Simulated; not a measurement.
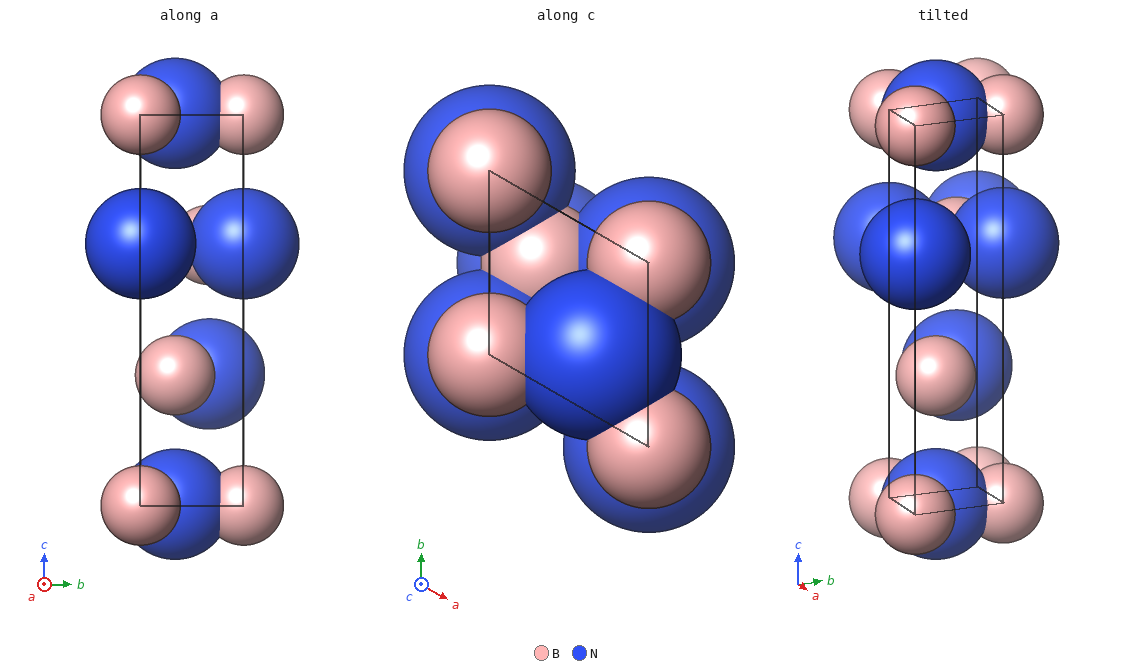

The image is a space-filling drawing of a crystal, viewed along the a axis, along the c axis and slightly off an axis. One conventional unit cell is framed, with atoms on its boundary repeated.

What is this?

- Formula: BN.
- It belongs to space group R3m (No. 160) and has a rhombohedral (trigonal R) lattice.
- Cell content 3 B, 3 N; Z = 3.
- Around each B lie three N in a trigonal planar arrangement. Each N has three B in a trigonal planar arrangement.

It goes back to a structure listed in the Materials Project. It was relaxed with the program, DFT PBEsol, scalar-relativistic, plane waves, PAW under a constraint or pressure on the cell, so some stress remains.

At this level of theory the cell isn't at rest (compressed, at 16 GPa), so its distances can differ from those at equilibrium, the more so the softer the solid.

The PBEsol cell relaxation behind this (2 atoms in its input) took 59 s of wall time on one thread of Arm Neoverse V1, with a peak memory of 0.32 GiB. The host was shared, so the time is rough. The program was a development build.
